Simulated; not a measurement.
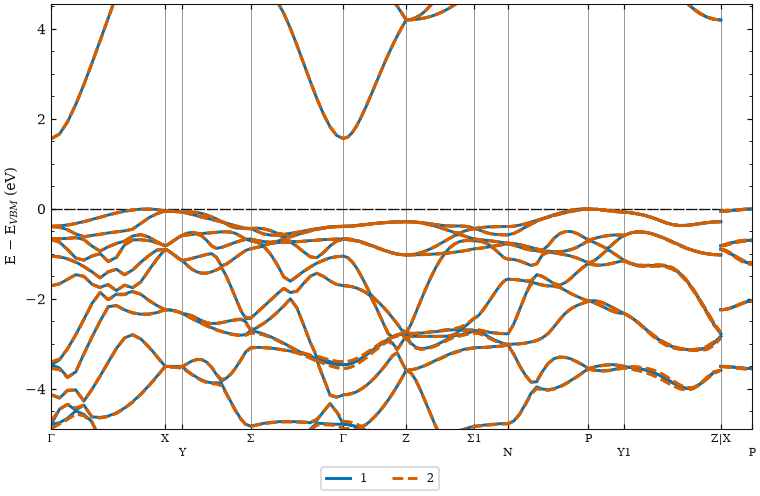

Band structures of SnO₂, space group I4_1/amd (No. 141), 6 atoms in the primitive cell (a = 4.000 Å, c = 10.247 Å (tetragonal axes)), by two methods on the same cell. Each is counted from its own valence-band top.

Which curve is which? The methods: PBEsol, PBEsol+SOC.

1 is PBEsol; 2 is PBEsol+SOC. PBEsol gives a gap of 1.56 eV along the path and PBEsol+SOC gives a gap of 1.56 eV along the path. Spin-orbit coupling splits levels that are degenerate without it.

Settings. PBEsol: built-in PAW, no spin polarisation, no spin-orbit coupling, 9×9×9 k mesh, 420 eV cutoff, Fermi-Dirac smearing of 0.05 eV. PBEsol+SOC: built-in PAW, spin-orbit coupling, no magnetisation, 7×7×7 k mesh, 420 eV cutoff, Fermi-Dirac smearing of 0.05 eV.

In reduced coordinates of the cell that was run, X is (−0.5, 0.5, 0), Y is (−0.5, 0.5, −0.076), Σ is (−0.288, 0.288, −0.288), Z is (0.5, 0.5, −0.5), Σ1 is (0.288, 0.712, −0.712), N is (0, 0.5, −0.5), P is (−0.25, 0.75, −0.25) and Y1 is (0.076, 0.924, −0.5). Bands are joined in order of energy. The PAW data sets were made with another functional. LDA, GGA and most meta-GGA functionals understate gaps. The usual form of SnO2 is rutile.

Wall-clock times with 6 atoms in the input: PBEsol band structure, 20 s on one thread of Intel Xeon at 2.3 GHz; PBEsol band structure with spin-orbit coupling, 30 s on 2 threads of AMD EPYC 9R45 (Zen 5). Each time covers all that its run computed. The hosts were shared, and the program was a development build.
